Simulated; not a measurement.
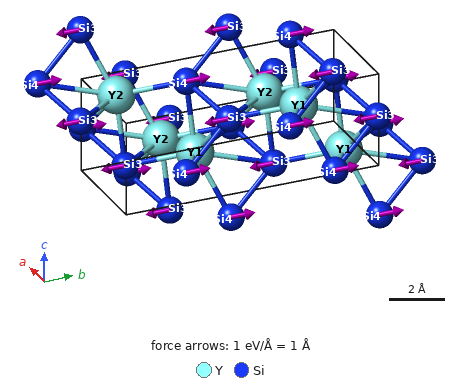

A changed version of a symmetric starting cell of YSi (made from another compound by putting Si in place of Ge), with the computed forces as purple arrows. Besides, all lengths are scaled by −3.1 % (volume −8.9 %). A ball-and-stick model of the conventional cell (2 times the calculation's cell), seen from a free direction. Lengths and directions refer to the drawn axes.

The calculation used DFT PBE, scalar-relativistic, plane waves, PAW. Settings: plane-wave cutoff 420 eV; k-point mesh 12 × 12 × 12; occupations gaussian; smearing width 0.1 eV; no spin polarisation.

Question: Describe the distortion and the response.

Answer: The atoms keep their fractional coordinates. No relaxation follows. The starting cell wasn't computed here and needn't be at equilibrium, so the pressure needn't be due to the change alone. Among the bonded contacts that change: Si–Y 3.154 → 3.057 Å, Si–Y 2.920 → 2.830 Å, Si–Si 2.634 → 2.553 Å. The space group stays Cmcm (No. 63). The pressure is 11.6 GPa (not all of it need come from the change, since the unchanged cell can be under pressure at this level too). The principal stresses (compression positive) are 13.9 GPa along a, 10.5 GPa along b, 10.2 GPa along c. The largest forces, 0.99 eV/Å, act on Si3 and Si4; on Si3 it points along −b.

Run time: the PBE single point behind this (4 atoms in its input) took 42 s on one thread (processor not recorded). Command: `dft run input.yaml --threads 1 --pin off --max-ram 1331MiB --backend cpu --events-out ev --progress --plain --runs-dir out`. The program was a development build.
